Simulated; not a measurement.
**A Fermi-surface study of LaCo₂As₂ (I4/mmm)**

```
La Co As
1.0
    -2.02220    2.02220    5.26000
     2.02220   -2.02220    5.26000
     2.02220    2.02220   -5.26000
La Co As
1 2 2
Direct
  0.00000 0.00000 0.00000
  0.75000 0.25000 0.50000
  0.25000 0.75000 0.50000
  0.36199 0.36199 0.00000
  0.63801 0.63801 0.00000
```

These are results of an electronic-structure code, DFT PBE, scalar-relativistic, plane waves, PAW; levels and slopes on a dense k mesh at the converged density, not measurements. Collinear spin polarisation. The levels come from a k mesh of 24×24×24 points. The geometry was not relaxed.

Part 1: The sheets

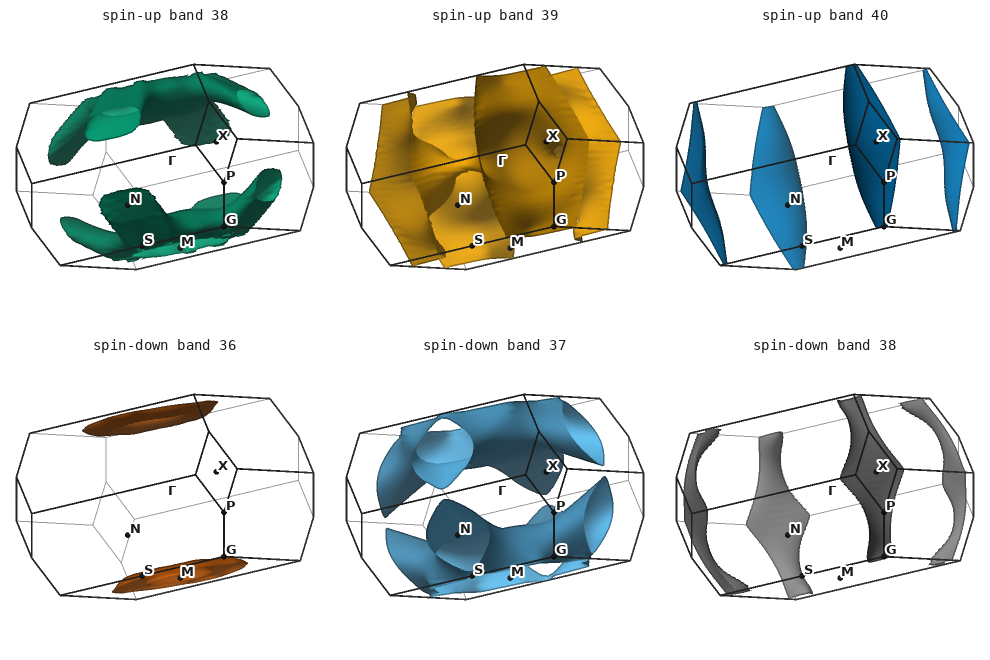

The figure shows the computed Fermi surface of this crystal. Each panel holds one band. The brighter face of a sheet looks towards empty states.

> Describe the Fermi surface sheet by sheet.

Six bands cross the Fermi level; this is a three-dimensional metal.

Spin-up band 38: an open hole network that joins neighbouring zones in all directions (16 % of the zone).
Spin-up band 39: an open network that joins neighbouring zones in all directions (the band is filled at X and P and empty at Γ, M and N).
Spin-up band 40: one open electron tube parallel to Γ–M.
Spin-down band 36: one hole pocket in a ring or shell around M (2.1 % of the zone).
Spin-down band 37: a sheet that is open in all directions, neither an electron nor a hole pocket (the band is filled at Γ, X and P and empty at M and N).
Spin-down band 38: one open electron tube parallel to Γ–M.

> How large are the density of states and the plasma frequency?

The density of states at the Fermi level is 2.9 states/eV per primitive cell. The intraband plasma frequencies along the cartesian axes x, y and z of the cell as given are 3.3, 3.3 and 4.3 eV.

Part 2: The two spins

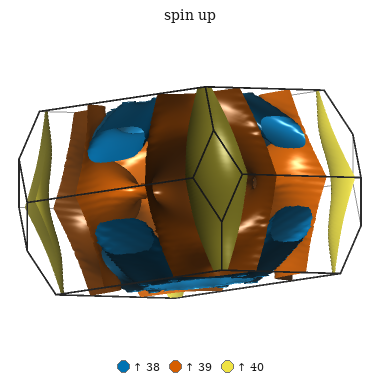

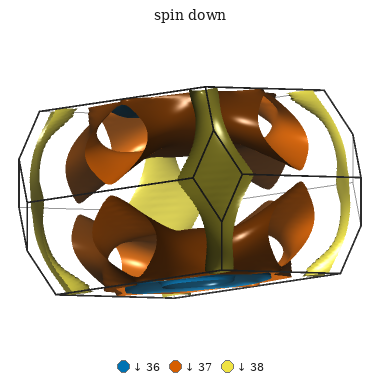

Spin-resolved Fermi surfaces of this crystal; the net moment is 1.6 μB per cell, and spin up is the majority channel.

> How do the two spin channels differ at the Fermi level?

Spin up has three and spin down three bands crossing, with 1.5 and 1.4 states/eV per cell, so (N↑ − N↓)/(N↑ + N↓) = 0.03.

Part 3: Weight on the atoms

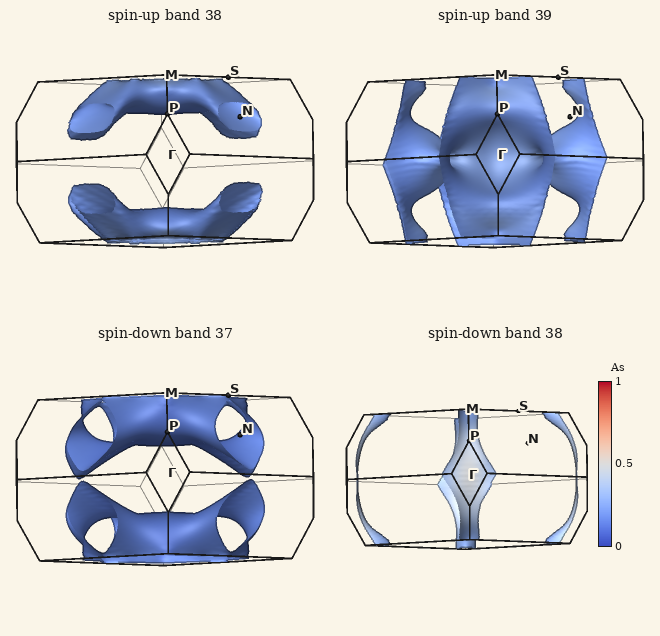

Fermi surface of this crystal (the four sheets of greatest area among six bands), coloured by the weight of the states on As (Voronoi cells).

> How much As character do the sheets have, and what else?

Spin-up band 38: Co (58 %), As (22 %) and La (20 %). Spin-up band 39: Co (61 %), As (23 %) and La (16 %). Spin-down band 37: Co (65 %), La (19 %) and As (16 %). Spin-down band 38: Co (55 %) and As (38 %).

Part 4: Cuts and bands

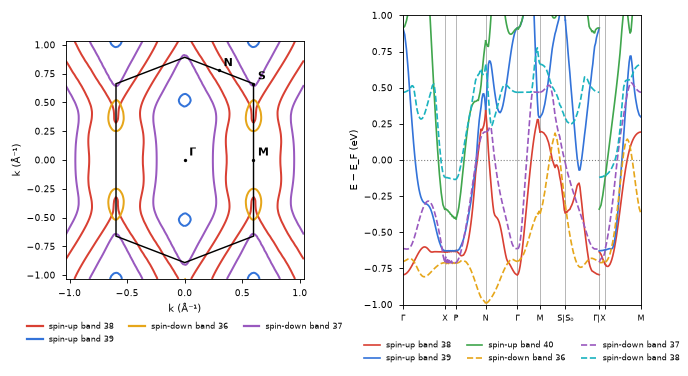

This crystal: cut through the Fermi surface in the plane through Γ, M and N, and the bands that cross the Fermi level.

> For each band, read its level at the labelled points (eV from the Fermi level).

```
             band      Γ      M      X      P      N
  spin-up band 38  −0.80  +0.19  −0.64  −0.63  +0.34
  spin-up band 39  +0.91  +0.30  −0.63  −0.63  +0.35
  spin-up band 40  +0.91  above  −0.34  −0.41  +0.82
spin-down band 36  −0.70  −0.37  −0.71  −0.71  −0.99
spin-down band 37  −0.61  +0.47  −0.71  −0.71  +0.19
spin-down band 38  +0.47  +0.66  −0.12  −0.14  +0.66
```

Negative values are filled states; "above" and "below" lie outside the plotted window.

Part 5: Speeds

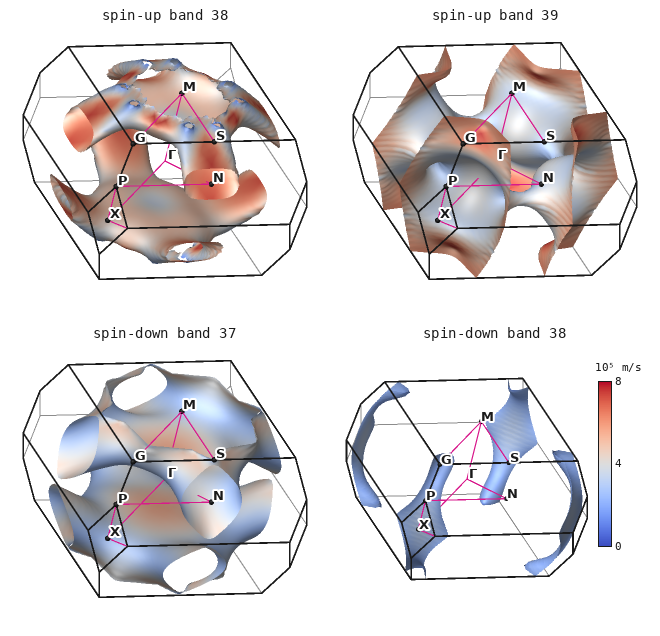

Fermi surface of this crystal (the four sheets of greatest area among six bands), coloured by the Fermi speed.

> Give the range and mean of the Fermi speed for each band.

Spin-up band 38: 2.9 to 6.9 × 10⁵ m/s over most of the sheet, 4.6 × 10⁵ m/s on average over states. Spin-up band 39: 3.2 to 6.5 × 10⁵ m/s over most of the sheet, 4.2 × 10⁵ m/s on average over states. Spin-down band 37: 2.6 to 4.8 × 10⁵ m/s over most of the sheet, 3.6 × 10⁵ m/s on average over states. Spin-down band 38: 2.1 to 3.4 × 10⁵ m/s over most of the sheet, 2.5 × 10⁵ m/s on average over states.

> Which of these bands adds most to the density of states at the Fermi level?

Spin-down band 37, with 0.86 of 2.9 states/eV per cell.

The run ends with a net moment of 1.6 μB a cell, the order reached from its starting moments, not necessarily the lowest. Spin-orbit coupling is left out; with La it can split, shift or remove sheets. Necks and pockets thinner than about two mesh steps aren't resolved, so separate pockets may in truth be joined.

Time for the whole run: 9.8 min on 2 threads of Arm Neoverse N1, on a shared host, peak memory 3.2 GiB.
